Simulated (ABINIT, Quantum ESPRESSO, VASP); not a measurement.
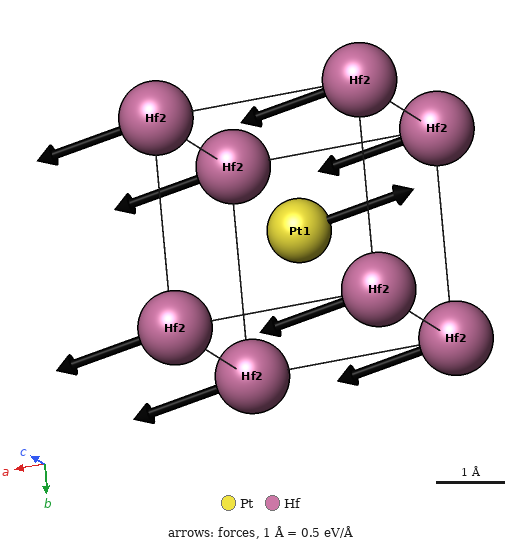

HfPt (2 atoms) with its atoms moved off their places at random, by some hundredths of an ångström. The arrows are the forces from ABINIT (JTH PAW PBE v2.0). The parent cell is a structure as deposited in the Crystallography Open Database.

```
Pt Hf
1.0
     3.23000    0.00000    0.00000
     0.00000    3.23000    0.00000
     0.00000    0.00000    3.23000
Pt Hf
1 1
Direct
  0.51942 0.50467 0.49594
  0.98544 0.99945 0.99670
```

The same cell was run in three programs or potential sets. Alike in all runs: functional PBE; k mesh 8 × 8 × 8 on the run's cell of 2 atoms; occupations fermi-dirac, width 0.05 eV; no spin polarisation; no spin-orbit coupling. The table gives the Cartesian components of the force on Pt1; with the net force removed, that on Hf2 is equal and opposite.

```tsv
program	Fx on Pt1 (eV/Å)	Fy on Pt1 (eV/Å)	Fz on Pt1 (eV/Å)
ABINIT (JTH PAW PBE v2.0)	-0.711	-0.111	0.016
VASP (PBE potentials, release 64 Pt, Hf_pv)	?	?	?
Quantum ESPRESSO (SSSP 1.3 efficiency)	-0.717	-0.111	0.016
```

> Estimate the row of VASP (PBE potentials, release 64 Pt, Hf_pv).

(-0.696, -0.108, 0.016) eV/Å on Pt1. The medians of the other rows are -0.714, -0.111, 0.016 eV/Å.

> How well do the programs agree?

The size of the force spans 0.704 to 0.726 eV/Å. Against the median force vectors, the rows deviate by 0.007 eV/Å rms as a rule, and VASP (PBE potentials, release 64 Pt, Hf_pv) most, by 0.015 eV/Å. With one functional throughout, the spread comes from potentials, basis sets and numerical settings. Deviations count direction as well as size.

Wall times with 2 atoms in the input: PBE single point in Quantum ESPRESSO, 98 s on one thread of Intel Xeon Platinum 8488C (Sapphire Rapids). The times give a sense of scale. The hosts were shared with other jobs, which can slow a run. Quantum ESPRESSO was version 7.5.
